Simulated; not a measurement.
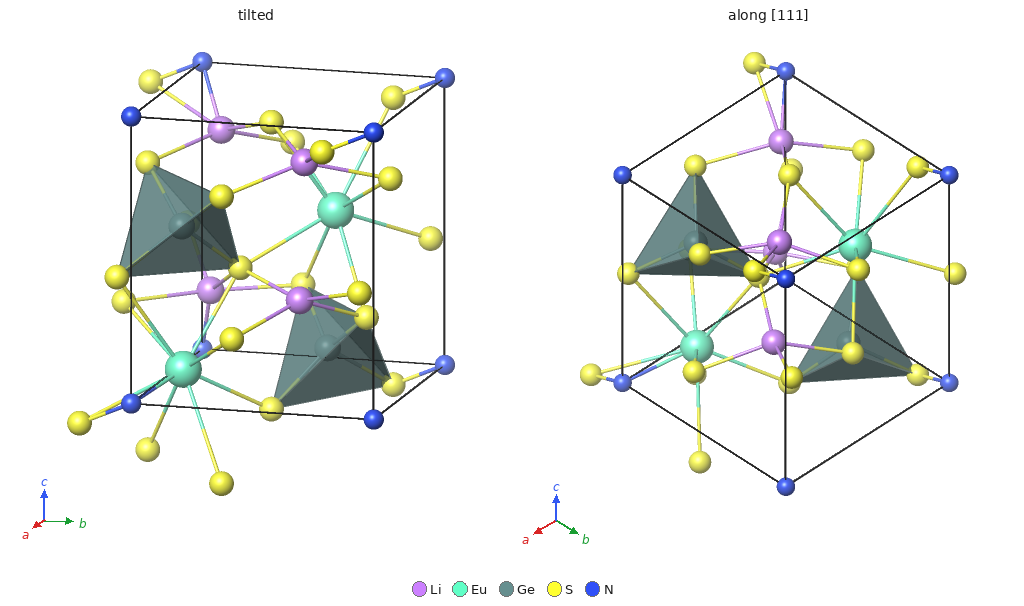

Shown here is a polyhedral view of the crystal, taken slightly off an axis and along [111]. The parallelepiped is the simulation cell. A few atoms beyond the faces are included. Cell: a = 6.505 Å, b = 6.505 Å, c = 7.578 Å, α = 90.00°, β = 90.00°, γ = 90.00°.

State composition, symmetry and coordination.

The formula is Li₄Eu₂Ge₂S₈N. No point symmetry survives, so the space group is P1. In the cell are 4 Li, 2 Eu, 2 Ge, 8 S, 1 N, which makes 1 formula unit. The polyhedra are GeS4 tetrahedra; they share no atoms with one another. Each Ge atom is coordinated by four S in a distorted tetrahedral arrangement at about 2.2 to 2.3 Å. N is linked to two Li, one Eu and one S in a distorted tetrahedral arrangement (about 2.0 Å to Li, 2.4 Å to Eu, 1.6 Å to S). The bonds build a three-dimensional framework.

The structure was taken from a measured structure from the Crystallography Open Database, repeated into a supercell with a point defect put in. The atoms were relaxed in a fixed cell with DFT PBEsol+U, scalar-relativistic, plane waves, PAW.

Run time: the PBEsol+U relaxation behind this (17 atoms in its input) took 55 s of wall time on 8 threads of Intel Xeon 6975P-C (Granite Rapids), with a peak memory of 1.4 GiB. The host was shared, so the time is rough. The program was a development build.
